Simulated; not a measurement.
## Two runs on SiC

System: SiC (P1, 12 atoms in the cell, total charge +1).
Method of run A: DFT, PBE, plane waves, PAW, no spin polarisation.

The structure derives from an entry of the Crystallography Open Database. Text and figures count atoms from 1; the logs count them from 0 in places.

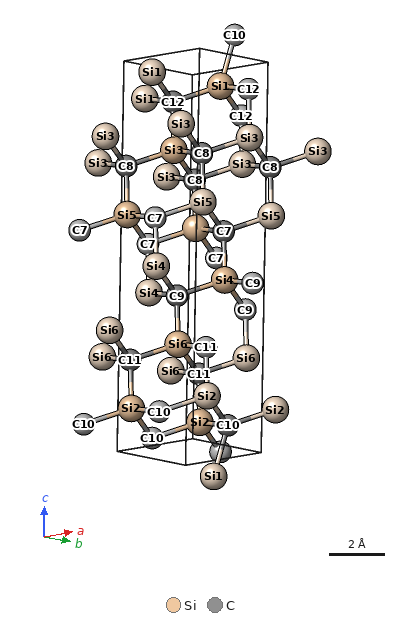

The input geometry (ball-and-stick view of the cell of the calculation, set on other vectors, seen at an oblique angle; neighbours outside the cell are drawn fainter; atoms are numbered from 1 in the order of the input). An atom can appear more than once, as a periodic image. Near neighbours in the periodic cell (some may lie outside the picture): Si has 4 C at 1.88 to 1.98 Å; C has 4 Si at 1.88 to 1.98 Å.

**Input, run A**
```yaml
crystal:
  lattice:
    - [2.174, -2.174, 0.0]
    - [2.174, 0.0, -2.174]
    - [9.1308, 8.2612, 8.696]
  atoms:
    - { symbol: Si, position: [0.6541733333, 0.6666666667, 0.0624666667] }
    - { symbol: Si, position: [-0.17916, 0.0, 0.8958] }
    - { symbol: Si, position: [0.2875066667, 0.3333333333, 0.2291333333] }
    - { symbol: Si, position: [0.5541733333, 0.6666666667, 0.5624666667] }
    - { symbol: Si, position: [-0.07916, 0.0, 0.3958] }
    - { symbol: Si, position: [0.1875066667, 0.3333333333, 0.7291333333] }
    - { symbol: C, position: [0.5791733333, 0.6666666667, 0.4374666667] }
    - { symbol: C, position: [0.94584, 1.0, 0.2708] }
    - { symbol: C, position: [0.2125066667, 0.3333333333, 0.6041333333] }
    - { symbol: C, position: [0.4791733333, 0.6666666667, 0.9374666667] }
    - { symbol: C, position: [-0.15416, 0.0, 0.7708] }
    - { symbol: C, position: [0.3125066667, 0.3333333333, 0.1041333333] }
basis:
  ecutwfc: 420
  xc_grid: 1
kpoints:
  mp_grid: { grid: [10, 10, 2] }
hamiltonian:
  xc: pbe
scf:
  occupations: { method: gaussian, width: 0.05 }
output:
  forces: true
  eigenvalues: true
  stress: true
total_charge: 1
```

Launched with:
```bash
dft run input.yaml --threads 2 --pin off --max-ram 5120MiB --backend cpu --events-out ev --progress --plain --runs-dir out
```

Hardware: 2 threads of Arm Neoverse V2, 24 GiB of memory available, shared host.

**Output, shortened to warnings, some set-up lines, iterations and results (run A)**
```
Basis set: ecut = 420 eV, 2397 PW (Γ)
Symmetry: 1 space group operations
k-points: 104 of 200 (time reversal used)
Initial density: superposition of atomic densities (neutral atoms scaled as one to the charged cell's electrons: chi_scale 0, normalization atom), corrected by the library's trained network
[...]
SCF iter   1: F=—  HF=-5331.729214 eV  |F-HF|=—  |Δ(HF+E_count)|=         —  Δρ=9.07e-3  dr2=4.75e-1  ethr=1.77e-3  ⟨swp⟩=6.7  Hψ=19413  notcnv=0  defer=107
SCF iter   2: F=—  HF=-5331.709341 eV  |F-HF|=—  |Δ(HF+E_count)|=   1.99e-2  Δρ=4.21e-3  dr2=2.01e-1  ethr=1.01e-3  ⟨swp⟩=1.0  Hψ=4576  notcnv=0  defer=183
SCF iter   3: F=—  HF=-5331.700882 eV  |F-HF|=—  |Δ(HF+E_count)|=   8.46e-3  Δρ=8.57e-4  dr2=1.86e-2  ethr=4.28e-4  ⟨swp⟩=1.0  Hψ=3159  notcnv=0  defer=292
SCF iter   4: F=—  HF=-5331.699764 eV  |F-HF|=—  |Δ(HF+E_count)|=   1.12e-3  Δρ=2.89e-4  dr2=1.50e-3  ethr=3.96e-5  ⟨swp⟩=1.0  Hψ=3159  notcnv=0  defer=411
SCF iter   5: F=—  HF=-5331.699696 eV  |F-HF|=—  |Δ(HF+E_count)|=   6.85e-5  Δρ=1.18e-4  dr2=3.32e-5  ethr=3.18e-6  ⟨swp⟩=1.0  Hψ=3163  notcnv=0  defer=411
SCF iter   6: F=—  HF=-5331.699701 eV  |F-HF|=—  |Δ(HF+E_count)|=   4.77e-6  Δρ=4.03e-5  dr2=4.79e-6  ethr=7.07e-8  ⟨swp⟩=2.0  Hψ=5520  notcnv=0  defer=524
SCF iter   7: F=—  HF=-5331.699700 eV  |F-HF|=—  |Δ(HF+E_count)|=   2.34e-7  Δρ=8.53e-6  dr2=6.11e-7  ethr=1.02e-8  ⟨swp⟩=2.0  Hψ=5602  notcnv=0  defer=524
SCF iter   8: F=-5331.699700 eV  HF=-5331.699700 eV  |F-HF|=4.66e-8  |Δ(HF+E_count)|=   4.73e-8  Δρ=2.58e-6  dr2=5.67e-8  ethr=2.13e-10  ⟨swp⟩=11.6  Hψ=18049  notcnv=0
SCF 1 converged in 8 iterations: F = -5331.699700 eV  dr2 = 5.67e-8
SCF converged after 8 iterations
Free energy (F): -5331.699700 eV
Harris-Foulkes:  -5331.699700 eV  (|F-HF|=4.66e-8)
Internal energy: -5331.695456 eV  (E = F + TS)
E sigma→0 (E₀):  -5331.697578 eV
Entropy (-TS):   -0.004244 eV (-0.354 meV/atom)
Fermi energy:    9.062263 eV
--- Per-component energies (eV) ---
  E_band       = 165.897084
  E_kinetic    = 793.630104
  E_local      = -611.802486  (includes V_loc(G=0)·N_el)
  E_nonlocal   = 308.225318
  E_hartree    = 185.266083
  E_xc         = -621.214379
  E_vxc        = -640.885978  (∫ρ·V_xc dr)
  E_paw        = -3671.171971  (= ΣΔE_a)
  E_vpaw       = -53.802658  (= ΣTr[D̂ρ^β])
  E_aug_tail   = 0.000079  (compensation charges beyond the density's cutoff)
  E_ewald      = -1714.628203
  E_smearing   = -0.004244  (= −TS)
  E_closure    = 0.000000  (closes the sum)
  E_deformation_potential = 18.197655  (in the stress; not in F)
  Σ components = -5331.699700   (vs F -5331.699700, Δ=0.00e0)
--- Forces (eV/Å), atoms counted from 1 ---
  atom   1  Si    -0.82739360     0.71107813    -0.12457589
  atom   2  Si     0.30013499    -0.13634747    -0.22225044
  atom   3  Si     0.17226196     0.17967433     0.15897054
  atom   4  Si    -0.02127042    -0.03926741    -0.02768417
  atom   5  Si     0.01898918     0.01031913     0.01936056
  atom   6  Si     0.01894765    -0.01598217     0.00165941
  atom   7  C      0.00885083     0.02107227    -0.00221525
  atom   8  C     -0.14072282    -0.06958749    -0.09341856
  atom   9  C      0.03826592     0.05319356     0.04914725
  atom  10  C      0.96482006    -0.54138841     0.27210883
  atom  11  C     -0.02025303    -0.06014536    -0.00237769
  atom  12  C     -0.51128578    -0.11147676    -0.02632991
  max |Σ_I F_I| component: 2.39e-3 eV/Å
--- Stress (GPa, compression-positive) ---
        8.132182      -0.071237      -2.746905
       -0.071239      13.610588       2.068338
       -2.746906       2.068339      12.471189
  P = ⅓ Tr σ = 11.4047 GPa (114.047 kbar)
```

The input of run B differs as follows (lines with − go, lines with + come):
```diff
-  xc_grid: 1
-total_charge: 1
```

Predict how the results change.

The total energies belong to different systems, so their difference says nothing on which is more stable or more accurate. A gap of 0.81 eV opens on the mesh, where run A has none. The pressure goes from 11.40 to 4.37 GPa. The largest force goes from 1.139 to 1.600 eV/Å. A charged cell is computed with a uniform neutralising background, so its energy and pressure depend on the cell and aren't those of a real crystal. The SCF takes 6 iterations against 8.

**Output, shortened to warnings, some set-up lines, iterations and results (run B)**
```
Basis set: ecut = 420 eV, 2397 PW (Γ), exchange–correlation on 48×48×216 points (8 copies of the dense FFT grid, shifted against one another)
Symmetry: 1 space group operations
k-points: 104 of 200 (time reversal used)
Initial density: superposition of atomic densities (neutral atoms: chi_scale 0, normalization atom), corrected by the library's trained network
[...]
SCF iter   1: F=—  HF=-5322.355443 eV  |F-HF|=—  |Δ(HF+E_count)|=         —  Δρ=2.47e-3  dr2=8.83e-3  ethr=1.77e-3  ⟨swp⟩=6.7  Hψ=19497  notcnv=0  defer=109
SCF iter   2: F=—  HF=-5322.355244 eV  |F-HF|=—  |Δ(HF+E_count)|=   1.99e-4  Δρ=7.84e-4  dr2=6.18e-4  ethr=1.84e-5  ⟨swp⟩=2.2  Hψ=6659  notcnv=0  defer=329
SCF iter   3: F=—  HF=-5322.355489 eV  |F-HF|=—  |Δ(HF+E_count)|=   2.45e-4  Δρ=2.86e-4  dr2=7.48e-5  ethr=1.29e-6  ⟨swp⟩=2.7  Hψ=5318  notcnv=0  defer=78
SCF iter   4: F=—  HF=-5322.355351 eV  |F-HF|=—  |Δ(HF+E_count)|=   1.38e-4  Δρ=6.10e-5  dr2=8.24e-6  ethr=1.56e-7  ⟨swp⟩=2.3  Hψ=5195  notcnv=0  defer=78
SCF iter   5: F=—  HF=-5322.355351 eV  |F-HF|=—  |Δ(HF+E_count)|=   7.04e-8  Δρ=2.08e-5  dr2=4.62e-7  ethr=1.72e-8  ⟨swp⟩=2.0  Hψ=4933  notcnv=0  defer=78
SCF iter   6: F=-5322.355351 eV  HF=-5322.355351 eV  |F-HF|=4.05e-9  |Δ(HF+E_count)|=   1.65e-7  Δρ=4.80e-6  dr2=2.33e-8  ethr=2.08e-10  ⟨swp⟩=10.5  Hψ=16114  notcnv=0
SCF 1 converged in 6 iterations: F = -5322.355351 eV  dr2 = 2.33e-8
SCF converged after 6 iterations
Free energy (F): -5322.355351 eV
Harris-Foulkes:  -5322.355351 eV  (|F-HF|=4.05e-9)
Internal energy: -5322.355351 eV  (E = F + TS)
E sigma→0 (E₀):  -5322.355351 eV
Fermi energy:    10.289089 eV
--- Per-component energies (eV) ---
  E_band       = 176.614692
  E_kinetic    = 815.486684
  E_local      = -619.040630  (includes V_loc(G=0)·N_el)
  E_nonlocal   = 311.371599
  E_hartree    = 190.395321
  E_xc         = -633.380576
  E_vxc        = -656.701820  (∫ρ·V_xc dr)
  E_paw        = -3672.559627  (= ΣΔE_a)
  E_vpaw       = -55.291716  (= ΣTr[D̂ρ^β])
  E_aug_tail   = 0.000081  (compensation charges beyond the density's cutoff)
  E_ewald      = -1714.628203
  E_smearing   = -0.000000  (= −TS)
  E_closure    = -0.000000  (closes the sum)
  Σ components = -5322.355351   (vs F -5322.355351, Δ=0.00e0)
--- Forces (eV/Å), atoms counted from 1 ---
  atom   1  Si    -1.35954915     0.80138842    -0.26183032
  atom   2  Si    -0.00447040    -0.04519977    -0.21818344
  atom   3  Si    -0.04955412     0.12566744     0.10766729
  atom   4  Si     0.02077376     0.02966952     0.02575533
  atom   5  Si     0.01056335     0.04039308     0.02755024
  atom   6  Si     0.00620258     0.04565721     0.02695243
  atom   7  C     -0.02417750    -0.02735079    -0.02434507
  atom   8  C     -0.03831086    -0.00200395    -0.02236669
  atom   9  C     -0.00782162    -0.04494316    -0.02693721
  atom  10  C      1.36525416    -0.80303160     0.13099982
  atom  11  C      0.09610183    -0.17320313    -0.04152096
  atom  12  C     -0.01502097     0.05298997     0.27626484
  max |Σ_I F_I| component: 3.32e-5 eV/Å
--- Stress (GPa, compression-positive) ---
       -0.557051       0.530255      -2.724322
        0.530254       7.448803       3.363957
       -2.724322       3.363958       6.216572
  P = ⅓ Tr σ = 4.3694 GPa (43.694 kbar)
```

**The two runs side by side**

```csv
quantity,run A,run B
outcome,converged,converged
free energy per atom (eV),−444.3083,−443.5296
gap on the mesh (eV),0.00,0.81
pressure (GPa),11.40,4.37
largest force (eV/Å),1.139,1.600
SCF iterations,8,6
irreducible k-points,104,104
plane waves at Γ,2397,2397
wall time (shared host),18 s,17 s
```

For run A: The cell is charged and computed with a neutralising background, so its energy and pressure depend on the cell and aren't those of a real crystal.
